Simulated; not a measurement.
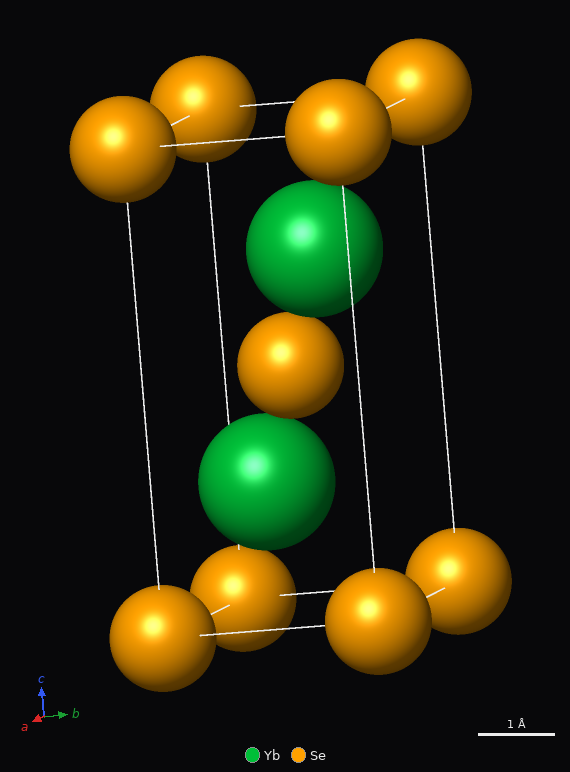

The image is a spheres-only drawing of a crystal, viewed slightly off an axis. The edges of the cell (the run's own, in a reduced setting) are marked.

```yaml
crystal:
  lattice:
    - [-2.90765, 0.00000, -2.90765]
    - [-2.90765, -2.90765, 0.00000]
    - [-5.81529, 2.90765, 2.90765]
  atoms:
    - { symbol: Yb, position: [0.25000, 0.25000, 0.25000] }
    - { symbol: Yb, position: [0.75000, 0.75000, 0.75000] }
    - { symbol: Se, position: [0.00000, 0.00000, 0.00000] }
    - { symbol: Se, position: [0.50000, 0.50000, 0.50000] }
```

Setup: DFT, PAW plane waves, r2SCAN+U; a 500 eV plane-wave basis, k-points about 0.31 Å⁻¹ apart, Gaussian smearing of 0.011 eV, U_eff = 6.22 eV on Yb f, collinear spins.

### How are the electrons shared out in a Bader analysis?

Yb +1.43 e; Se -1.43 e.

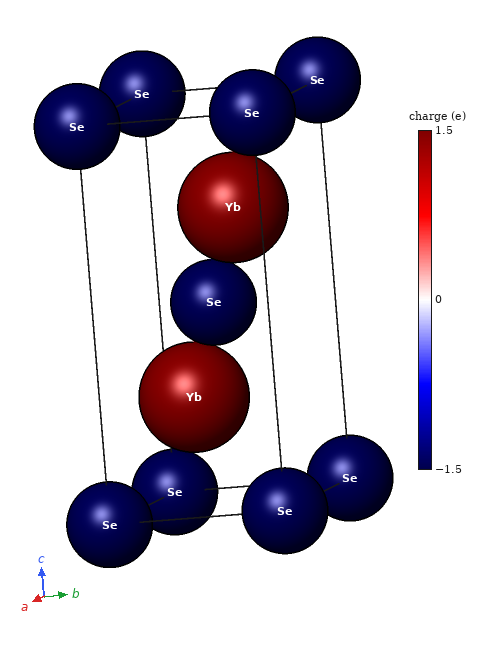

The atoms coloured by those charges.

Where the cell comes from: a structure as deposited in the Crystallography Open Database, scaled to 96.8 % of the listed volume. No relaxation was applied. It went into a calculation with the program.

Timing: the run behind this (4 atoms in its input) took 3.5 min on one thread (processor not recorded). The program was a development build.
